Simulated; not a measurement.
**Ti2O: 5 runs along one coordinate**

System: Ti2O (P-3m1, 3 atoms in the cell).
Method: Kohn-Sham DFT of a periodic cell, r2SCAN, built-in PAW, no spin polarisation.

The 5 runs differ only in the geometry, by an even scaling of the cell at fixed fractional positions. The structure derives from an entry of the Crystallography Open Database.

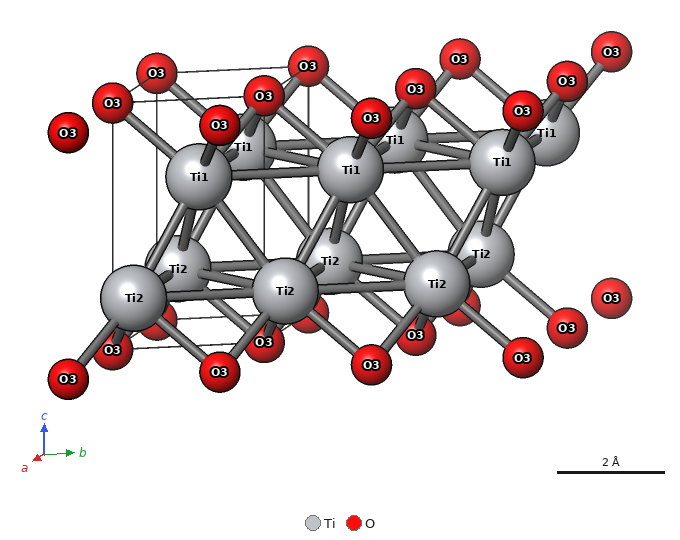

Figure 1. The structure of run 3 (ball-and-stick view of the cell of the calculation, repeated 2 × 3 × 1, seen slightly off an axis; atoms are numbered from 1 in the order of the input).

### Input of run 3
```yaml
crystal:
  lattice:
    - [2.9387343383, 0.0, 0.0]
    - [-1.4693671691, 2.5450185919, 0.0]
    - [0.0, 0.0, 4.7442128302]
  atoms:
    - { symbol: Ti, position: [0.3333333333, 0.6666666667, 0.72126] }
    - { symbol: Ti, position: [0.6666666667, 0.3333333333, 0.27874] }
    - { symbol: O, position: [0.0, 0.0, 0.0] }
hamiltonian:
  xc: r2scan
  pseudopotentials: { kind: paw }
kpoints:
  mp_grid: { grid: [10, 10, 6] }
scf:
  occupations: { method: fermi_dirac, width: 0.05 }
output:
  forces: true
  stress: true
  eigenvalues: true
```

Command:
```bash
dft run input.yaml --threads 2 --pin off --max-ram 5632MiB --backend cpu --events-out ev --progress --plain --runs-dir out
```

Run 4 differs from it as follows:
```diff
-    - [2.9387343383, 0.0, 0.0]
-    - [-1.4693671691, 2.5450185919, 0.0]
-    - [0.0, 0.0, 4.7442128302]
+    - [2.9578175635, 0.0, 0.0]
+    - [-1.4789087818, 2.5615451498, 0.0]
+    - [0.0, 0.0, 4.7750202702]
```

### Results, with one run withheld

```csv
run,volume per atom (Å³),"free energy per atom, from the lowest run given (meV)",pressure (GPa)
1,11.132,52.17,19.39
2,11.364,28.10,13.95
3,11.828,1.74,4.57
4,12.059,?,?
5,12.291,0.00,−3.11
```

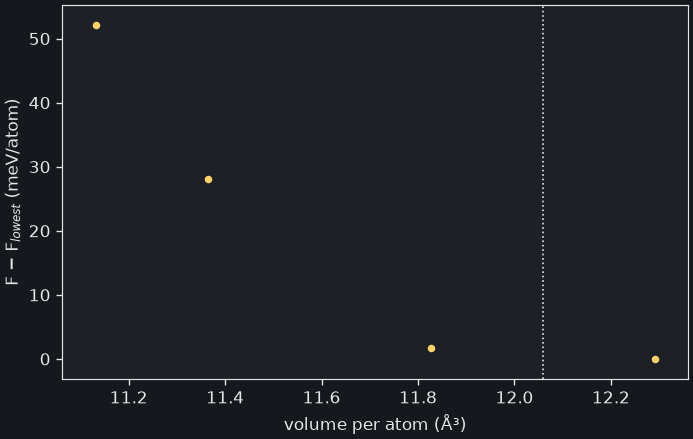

Figure 2. Free energy per atom of the runs given; the dotted line marks run 4.

What should run 4 give?

A quadratic polynomial in V^(−2/3) (the Birch–Murnaghan form), fitted to the 4 runs given, misses them by at most 0.01 meV per atom. With x = V^(−2/3) − 0.19470 Å⁻², it reads F = 9.1755 + 4564.9 x + 4.6742e+05 x² (meV per atom). At run 4 it gives −1.91 meV per atom, and the run itself gives −1.90. The slope of the fit gives a pressure −dF/dV of 0.54 GPa there, and the run prints 0.54 GPa. The fit has its minimum at 12.092 Å³ per atom, where V d²F/dV² gives 198 GPa. Cell shape and fractional positions are held, so this is the stiffness under even scaling; the relaxed bulk modulus wasn't computed.

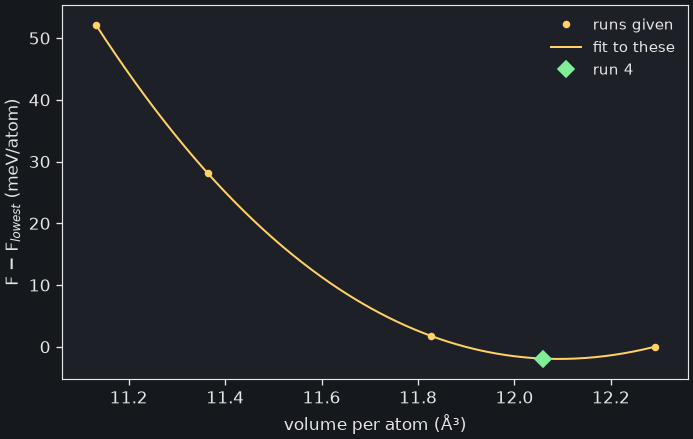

Figure 3. The fit and the withheld run.

### Output, shortened to warnings, some set-up lines, iterations and results (run 4)
```
Basis set: ecut = 500 eV, 941 PW (Γ), exchange–correlation on 96×96×144 points (64 copies of the dense FFT grid, shifted against one another)
Symmetry: 12 space group operations
k-points: 72 of 600
Initial density: superposition of atomic densities (neutral atoms: chi_scale 0, normalization atom), corrected by the library's trained network
[...]
SCF iter   1: F=—  HF=-5580.538118 eV  |F-HF|=—  |Δ(HF+E_count)|=         —  Δρ=2.02e-2  dr2=1.45e-1  dr2_τ=9.96e-2  ethr=1.77e-3  ⟨swp⟩=4.2  Hψ=5145  notcnv=0
SCF iter   2: F=—  HF=-5580.647823 eV  |F-HF|=—  |Δ(HF+E_count)|=   1.10e-1  Δρ=8.15e-3  dr2=2.43e-2  dr2_τ=2.30e-3  ethr=4.83e-4  ⟨swp⟩=2.0  Hψ=2740  notcnv=0
SCF iter   3: F=—  HF=-5580.648085 eV  |F-HF|=—  |Δ(HF+E_count)|=   2.62e-4  Δρ=3.92e-3  dr2=7.26e-3  dr2_τ=3.01e-4  ethr=8.10e-5  ⟨swp⟩=2.0  Hψ=1914  notcnv=0
SCF iter   4: F=—  HF=-5580.648360 eV  |F-HF|=—  |Δ(HF+E_count)|=   2.74e-4  Δρ=1.49e-3  dr2=9.76e-4  dr2_τ=6.38e-5  ethr=2.42e-5  ⟨swp⟩=2.0  Hψ=2039  notcnv=0
SCF iter   5: F=—  HF=-5580.648264 eV  |F-HF|=—  |Δ(HF+E_count)|=   9.55e-5  Δρ=9.14e-4  dr2=3.74e-4  dr2_τ=3.79e-5  ethr=3.25e-6  ⟨swp⟩=2.0  Hψ=1868  notcnv=0
SCF iter   6: F=—  HF=-5580.648197 eV  |F-HF|=—  |Δ(HF+E_count)|=   6.68e-5  Δρ=3.00e-4  dr2=4.01e-5  dr2_τ=1.38e-6  ethr=1.25e-6  ⟨swp⟩=2.0  Hψ=1732  notcnv=0
SCF iter   7: F=—  HF=-5580.648195 eV  |F-HF|=—  |Δ(HF+E_count)|=   2.72e-6  Δρ=6.91e-5  dr2=1.46e-6  dr2_τ=1.08e-7  ethr=1.34e-7  ⟨swp⟩=2.0  Hψ=1862  notcnv=0
SCF iter   8: F=-5580.648195 eV  HF=-5580.648195 eV  |F-HF|=6.38e-9  |Δ(HF+E_count)|=   6.06e-9  Δρ=1.07e-5  dr2=4.07e-8  dr2_τ=1.35e-9  ethr=3.33e-10  ⟨swp⟩=3.1  Hψ=4862  …
SCF 1 converged in 8 iterations: F = -5580.648195 eV  dr2 = 4.07e-8
SCF converged after 8 iterations
Free energy (F): -5580.648195 eV
Harris-Foulkes:  -5580.648195 eV  (|F-HF|=6.38e-9)
Internal energy: -5580.641497 eV  (E = F + TS)
E sigma→0 (E₀):  -5580.644846 eV
Entropy (-TS):   -0.006697 eV (-2.232 meV/atom)
Fermi energy:    15.546215 eV
--- Per-component energies (eV) ---
  E_band       = -286.698905
  E_kinetic    = 725.181215
  E_local      = -1713.462613  (includes V_loc(G=0)·N_el)
  E_nonlocal   = 61.136773
  E_hartree    = 693.235139
  E_xc         = -261.555730
  E_vxc        = -374.166423  (∫ρ·V_xc dr)
  E_paw        = -2273.279174  (= ΣΔE_a)
  E_vpaw       = -396.722249  (= ΣTr[D̂ρ^β])
  E_aug_tail   = 0.001173  (compensation charges beyond the density's cutoff)
  E_vtau       = 24.865858  (kinetic-family band-sum trace: ∫τ·v_τ [+ j·A + Jᵃ·Aᵃ] dr)
  E_ewald      = -2811.359424
  E_core_change = -0.538855  (= ΣΔE_core)
  E_smearing   = -0.006697  (= −TS)
  E_closure    = 0.000000  (closes the sum)
  Σ components = -5580.648195   (vs F -5580.648195, Δ=0.00e0)
--- Forces (eV/Å), atoms counted from 1 ---
  atom   1  Ti    -0.00000000    -0.00000000     1.01565271
  atom   2  Ti     0.00000000     0.00000000    -1.01565271
  atom   3  O      0.00000000    -0.00000000     0.00000000
  max |Σ_I F_I| component: 7.89e-31 eV/Å
--- Stress (GPa, compression-positive) ---
       -1.733126      -0.000000       0.000000
       -0.000000      -1.733126      -0.000000
        0.000000      -0.000000       5.081965
  P = ⅓ Tr σ = 0.5386 GPa (5.386 kbar)
```
